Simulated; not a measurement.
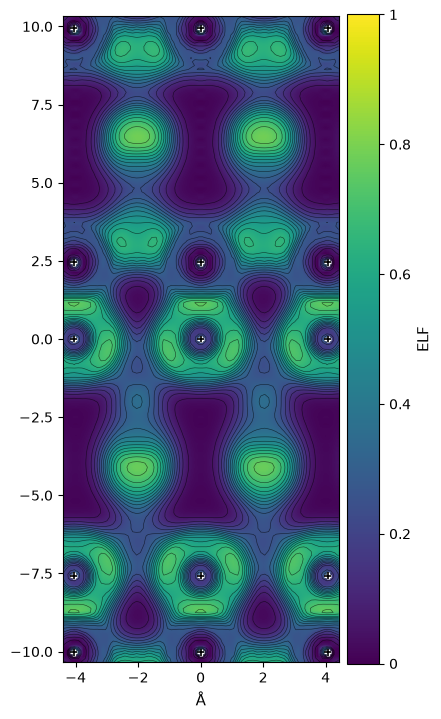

The electron localisation function on a plane through atoms (crosses mark nuclei in the plane).

These are results of an electronic-structure code, DFT PBE, scalar-relativistic, plane waves, PAW, not measurements.

Candidates:
A. AlH₃, a = 4.49 Å, b = 4.49 Å, c = 11.84 Å, α = 90.00°, β = 90.00°, γ = 120.00°. Space group R-3c; a cell that goes back to a database of computed crystals (as listed there, or changed since), not necessarily the ambient phase; started from the database_167 prototype, which need not be the ambient phase.
B. GaAs (interface cell), a = 4.06 Å, b = 4.06 Å, c = 19.98 Å, α = 90.00°, β = 90.00°, γ = 120.00°. 

> Which candidate gave the map?

Candidate B: GaAs on the (100) plane of the calculation cell, which holds As and Ga. Ga–As (2.45 Å): the ELF peaks at about 0.75 between the atoms.

Run times: of two timed runs behind this (PBE cell relaxation; inputs of 8 to 12 atoms), the shorter took 12 s of wall time and the longer 45 s, on 1 to 4 threads of Arm Neoverse V2. The hosts were shared, and the program was a development build.
